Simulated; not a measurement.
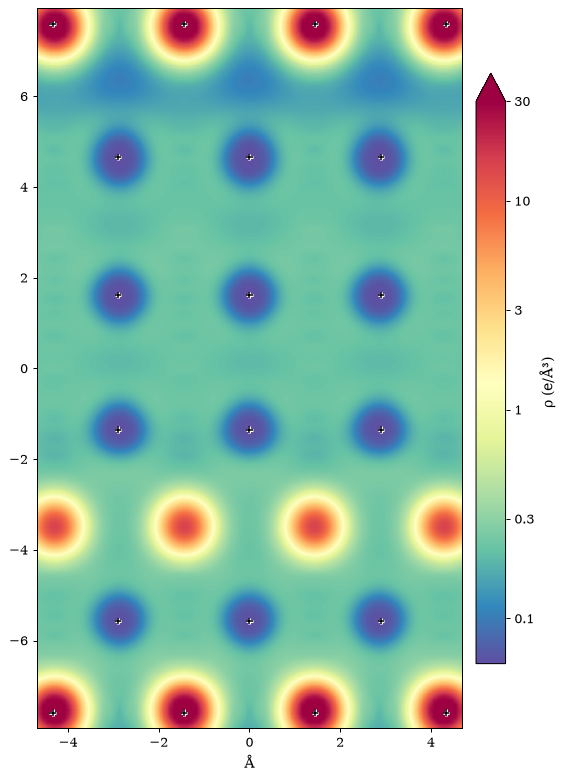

The valence charge density (pseudo) on a plane through atoms (crosses mark nuclei in the plane).

Computed with DFT PBE, scalar-relativistic, plane waves, PAW.

Candidates:
A. InP (slab), a = 7.84 Å, b = 11.08 Å, c = 21.88 Å, α = 90.00°, β = 90.00°, γ = 90.00°. Relaxed with some atoms or directions held in place (force components of up to 0.8 eV/Å remain).
B. AlNi (interface cell), a = 2.89 Å, b = 6.47 Å, c = 13.73 Å, α = 90.00°, β = 90.00°, γ = 90.00°. Computed pressure about −2 GPa in this cell; computed without spin polarisation.

Which system is this?

Answer. Candidate B: AlNi on the (011̄) plane of the calculation cell, which holds Al and Ni.

Of two timed runs behind this (inputs of 20 to 32 atoms), the shorter took 3.3 min of wall time and the longer 12 min, on 4 threads of Arm Neoverse V1 or Arm Neoverse V2. The hosts were shared, and the program was a development build.
